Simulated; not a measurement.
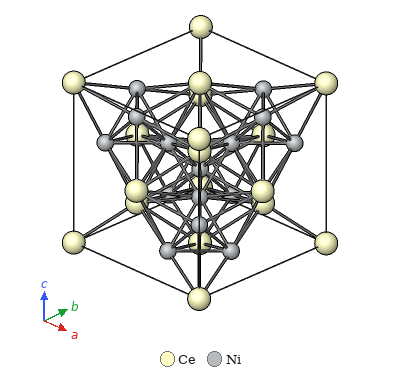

CeNi2, space group Fd-3m:1 (No. 227), a = 7.248 Å, b = 7.248 Å, c = 7.248 Å, α = 90.00°, β = 90.00°, γ = 90.00°

| site | Wyckoff | x | y | z |
| --- | --- | --- | --- | --- |
| Ce | 8a | 0.5000 | 0.0000 | 0.5000 |
| Ni | 16d | 0.1250 | 0.6250 | 0.1250 |

Origin: a calculation's input that goes back to an entry of the Crystallography Open Database (an earlier step may have relaxed or displaced it).

**How is the cell volume shared among the sites in a plain Voronoi partition?**

```
site  faces above 1 % of the sphere  volume (Å³)  solid angle by neighbour (%)
  Ce                             16        18.12                   Ni 76 Ce 24
  Ni                             12        14.74                   Ni 62 Ce 38
```

Weighted by multiplicity the volumes add up to the cell volume, 380.8 Å³.

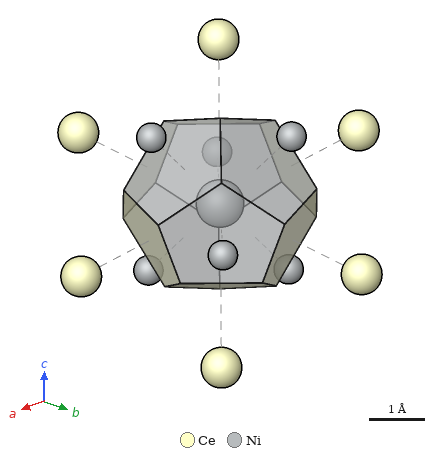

The computed Voronoi cell of Ni, with the neighbours that bound it.

Cost: the run behind this (6 atoms in its input) needed 2.4 min (wall time) on 2 threads (processor not recorded). The program was a development build.
